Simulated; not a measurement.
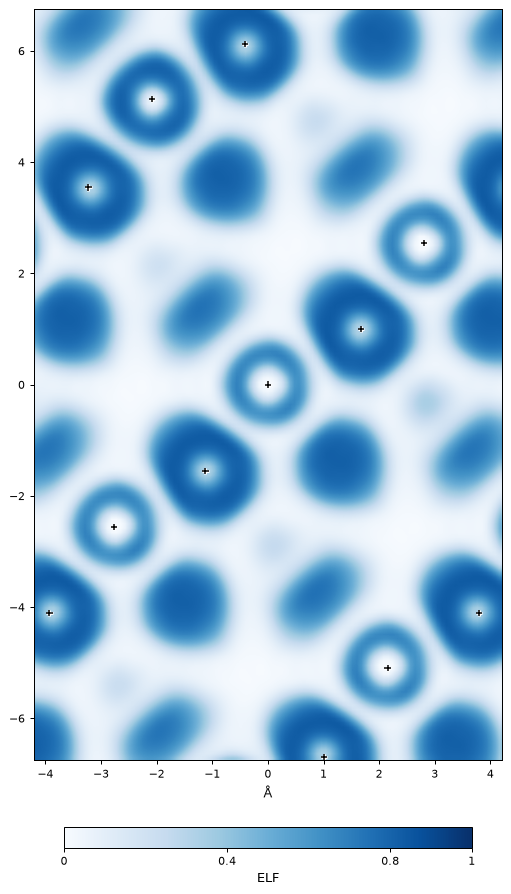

The ELF on a plane through atoms (crosses mark nuclei in the plane).

These are results of DFT PBE, scalar-relativistic, plane waves, PAW, not measurements.

Candidates:
A. Ti9GaO20 (cell charge −1, with a compensating background) (cell with a defect), a = 7.72 Å, b = 7.72 Å, c = 7.72 Å, α = 102.18°, β = 113.24°, γ = 113.24°. Computed without spin polarisation.
B. Ti9NbO20 (cell with a defect), a = 7.72 Å, b = 7.72 Å, c = 7.72 Å, α = 102.18°, β = 113.24°, γ = 113.24°. The program warned that a starting moment wasn't kept; spin-polarised, but the moments vanished.
C. LuTi9O20 (cell charge −1, with a compensating background) (cell with a defect), a = 7.72 Å, b = 7.72 Å, c = 7.72 Å, α = 102.18°, β = 113.24°, γ = 113.24°. Computed without spin polarisation.

Which candidate gave the map?

Answer. Candidate B: Ti9NbO20 on the (101) plane of the calculation cell, which holds Nb, Ti and O. Ti–O (1.93 Å): the ELF peaks at about 0.85 in the valence shell of O, 0.6 Å from its nucleus, and is about 0.20 at the midpoint; no localised pair shows between them. Nb–O (1.96 Å): the ELF peaks at about 0.80 in the valence shell of O, 0.6 Å from its nucleus, and drops to about 0.25 between the two atoms (no shared electron pair shows on this line).

Run times: 3 timed runs behind this (PBE relaxation; inputs of 30 atoms) took 17 to 58 s of wall time each, on 8 threads of Arm Neoverse V1. Launch command: `dft run input.yaml --threads 8 --pin off --max-ram 16384MiB --backend cpu --events-out ev --progress --plain --runs-dir out`. The hosts were shared, and the program was a development build.
